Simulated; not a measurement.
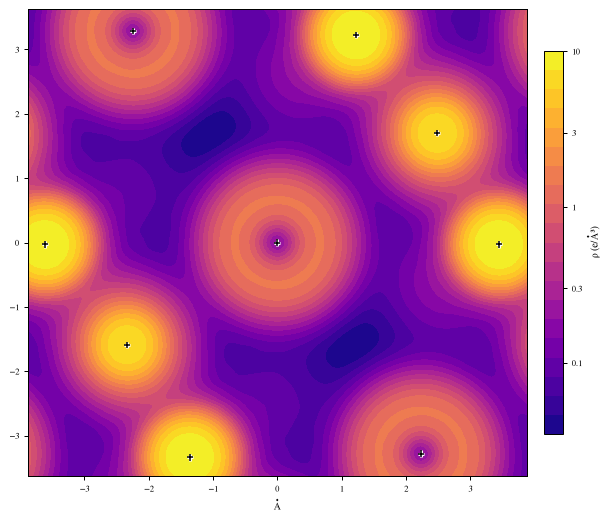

The valence charge density (pseudo) on a plane through atoms (crosses mark nuclei in the plane).

All numbers below come from DFT PBE, scalar-relativistic, plane waves, PAW.

Candidates:
A. Ba$_{6}$Ti$_{6}$HO$_{18}$ (cell with a defect), a = 7.06 Å, b = 7.06 Å, c = 9.15 Å, α = 74.73°, β = 74.73°, γ = 68.53°. Spin-polarised.
B. AlZn$_{15}$Se$_{16}$ (cell charge +1, with a compensating background) (cell with a defect), a = 9.93 Å, b = 9.93 Å, c = 9.93 Å, α = 109.47°, β = 109.47°, γ = 109.47°. 
C. LiZr$_{6}$Si$_{6}$O$_{24}$ (cell with a defect), a = 6.68 Å, b = 6.68 Å, c = 10.19 Å, α = 109.12°, β = 109.12°, γ = 90.00°. Spin-polarised.

Q: Which candidate gave the map?

A: Candidate A: Ba$_{6}$Ti$_{6}$HO$_{18}$ on the (001) plane of the calculation cell, which holds Ba, Ti and O.

Timing: 3 timed runs behind this (PBE relaxation; inputs of 31 to 37 atoms) took 43 s to 5.4 min of wall time each, on 8 threads of Arm Neoverse V1 or Arm Neoverse V2. The hosts were shared, and the program was a development build.
